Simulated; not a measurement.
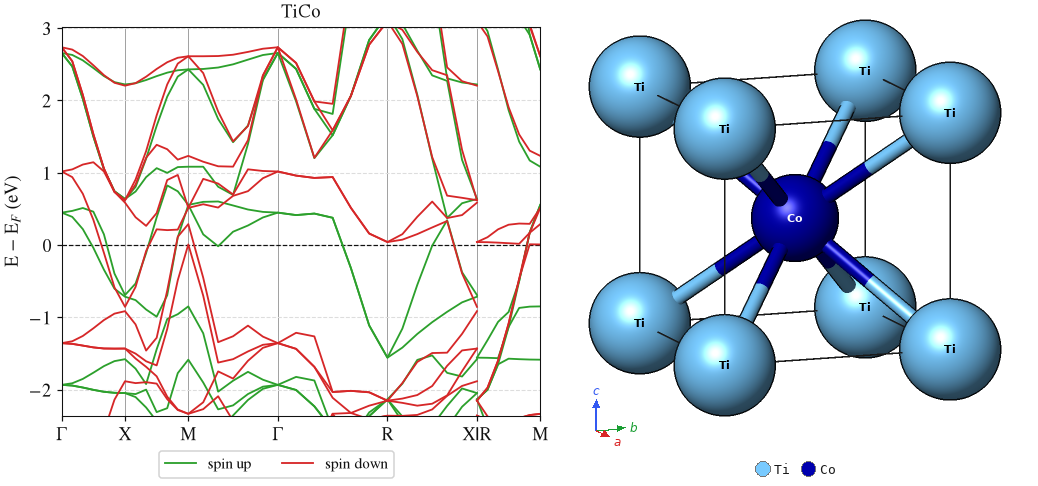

Band structure, beside the structure. Energies are counted from the Fermi level. The path has few k points, so lines between them are rough.

Calculation on TiCo, space group Pm-3m (No. 221), 2 atoms in the cell, TiCo type.

DFT PBE, scalar-relativistic, plane waves, PAW, spin-polarised, 10×10×10 k mesh, 420 eV cutoff, Gaussian smearing of 0.05 eV.

Is there a gap at the Fermi level?

Answer. A metal: bands cross the Fermi level along this path.

The PBE single point behind this (2 atoms in its input) needed 92 s on 4 threads of Intel Xeon at 2.5 GHz (Skylake/Cascade Lake), with a peak memory of 0.9 GiB. The host was shared with other jobs. The program was a development build.
